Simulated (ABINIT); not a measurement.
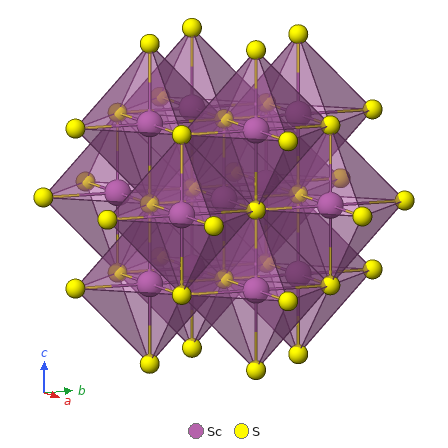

System: ScS, space group Fm-3m (No. 225). The picture shows the conventional cell.

Structure:
```
Sc S
1.0
     0.00000    2.58300    2.58300
     2.58300    0.00000    2.58300
     2.58300    2.58300    0.00000
Sc S
1 1
Direct
  0.50000 0.50000 0.50000
  0.00000 0.00000 0.00000
```

Calculation (ABINIT 10.8.3): plane-wave DFT, no spin polarisation; energies at scaled volumes of the given cell, shape and fractions fixed, counted from the fit's minimum, third-order Birch-Murnaghan fit. Level: PBE.

```tsv
setting	value
k mesh	9×9×9
occupations	Fermi–Dirac
smearing width	0.05 eV
potentials	JTH PAW PBE v2.0
wave cutoff	544.2 eV
program settings	ecut fine grid 1088.46 eV
```

What does the calculation give for the energy and pressure against volume? The volume takes the values 16.20, 16.54, 16.89, 17.23, 17.58, 17.92, 18.27 Å³/atom.

A third-order Birch–Murnaghan fit gives V0 = 17.75 Å³/atom, B0 = 100 GPa and B′ = 4.2. The energy is 49.46 meV/atom at volume 16.20 Å³/atom and 4.54 meV/atom at 18.27 Å³/atom; the lowest computed point is at volume 17.92 Å³/atom (0.48 meV/atom). The pressure falls from 10.99 GPa at volume 16.20 Å³/atom to −2.77 GPa at 18.27 Å³/atom, and changes sign near 17.74 Å³/atom.

```tsv
volume (Å³/atom)	energy (meV/atom)	pressure (GPa)
16.20	49.46	10.99
16.54	28.82	8.06
16.89	14.17	5.41
17.23	4.93	3.05
17.58	0.54	0.91
17.92	0.48	-1.02
18.27	4.54	-2.77
```

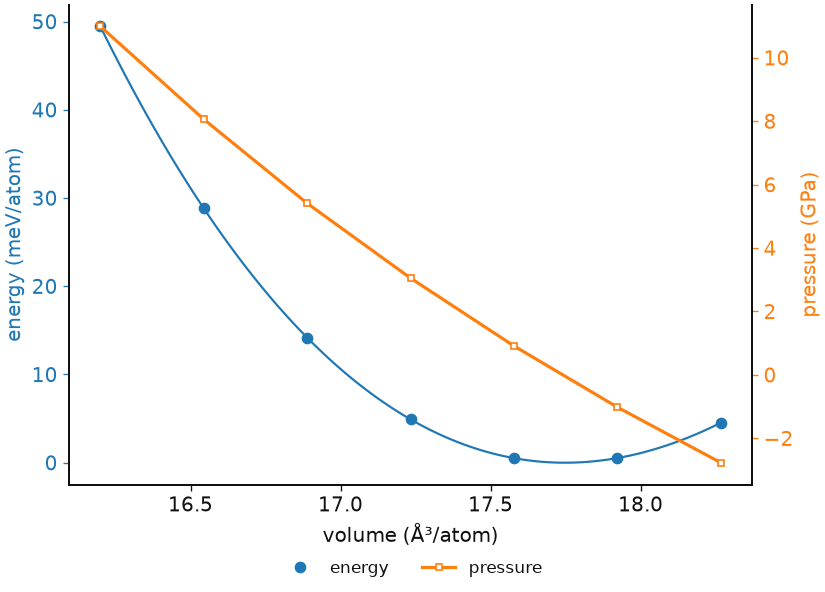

Caveats: pressures at fixed basis lie under the slope of the energies.

Run time: the PBE equation of state behind this (2 atoms in its input) took 1.7 min (wall time) on one thread of Intel Xeon Platinum 8559C (Emerald Rapids). Launch command: `abinit run.abi > log 2>&1`. The host was shared with other jobs.
